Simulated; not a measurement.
**H4BrN: density, localisation and related maps**

```cif
data_structure
_symmetry_space_group_name_H-M 'P 1'
_symmetry_Int_Tables_number 1
_cell_length_a 3.9302
_cell_length_b 3.9302
_cell_length_c 3.9302
_cell_angle_alpha 90.000
_cell_angle_beta 90.000
_cell_angle_gamma 90.000
_cell_volume 60.71
loop_
_atom_site_label
_atom_site_type_symbol
_atom_site_fract_x
_atom_site_fract_y
_atom_site_fract_z
_atom_site_occupancy
H1 H 0.15383 0.15383 0.15383 1
H2 H 0.15383 0.84617 0.84617 1
H3 H 0.84617 0.84617 0.15383 1
H4 H 0.84617 0.15383 0.84617 1
Br1 Br 0.50000 0.50000 0.50000 1
N1 N 0.00000 0.00000 0.00000 1
```

Space group P-43m; changed on purpose from its base cell (volume × 0.97, shape and atoms relaxed).

These are results of DFT PBEsol, scalar-relativistic, plane waves, PAW, not measurements.

The density is the valence pseudo-density of a PAW calculation; it isn't the true density close to the nuclei.

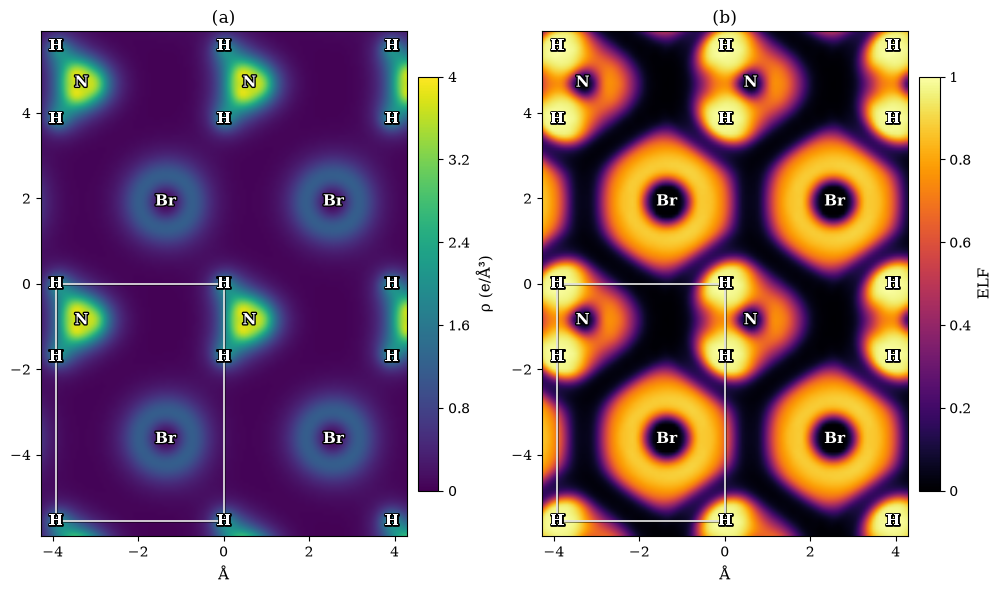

Figure 1. (a) valence pseudo-density; (b) ELF on the (101) plane of the conventional cell.

Question: What does the map show?

Answer:
- The section cuts through H, Br and N sites.
- N–H (1.05 Å): ρ is about 2.8 e/Å³ halfway; the ELF climbs to about 1 towards the hydrogen, as it does in any bond to H (an ordinary covalent bond to hydrogen).
- Br–H (2.36 Å): ρ is about 0.37 e/Å³ halfway; the ELF climbs to about 1 towards the hydrogen.
- Between the atoms the lowest density in this plane is 0.02 e/Å³.

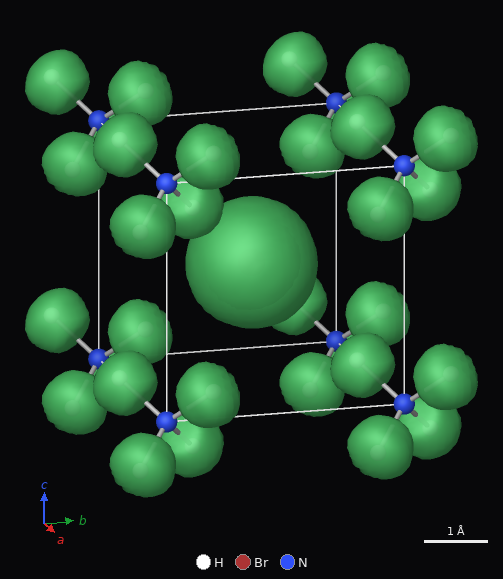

Figure 2. Isosurface of the electron localisation function at 0.85 (green), seen slightly off an axis. Only the valence region is drawn (cores and ρ < 0.01 e/Å³ removed). Sticks mark near contacts.

Question: What do the ELF domains correspond to?

Answer: At this value the surface marks out four regions around hydrogen nuclei and one region wrapped around Br (its valence shell), counted in one cell of 6 atoms. Any copies at cell faces, edges or corners count once.

Question: Metal or insulator at this level of theory?

Answer: It is gapped, with a Kohn–Sham gap of 4.3 eV on the k-point mesh, an upper bound to the gap of this method.

The PBEsol relaxation behind this (6 atoms in its input) took 7.7 s on one thread of Arm Neoverse V2, with a peak memory of 0.3 GiB. The command was `dft run input.yaml --threads 1 --pin off --max-ram 2560MiB --backend cpu --events-out ev --progress --plain --runs-dir out`. The host was shared, so the time is rough. The program was a development build.
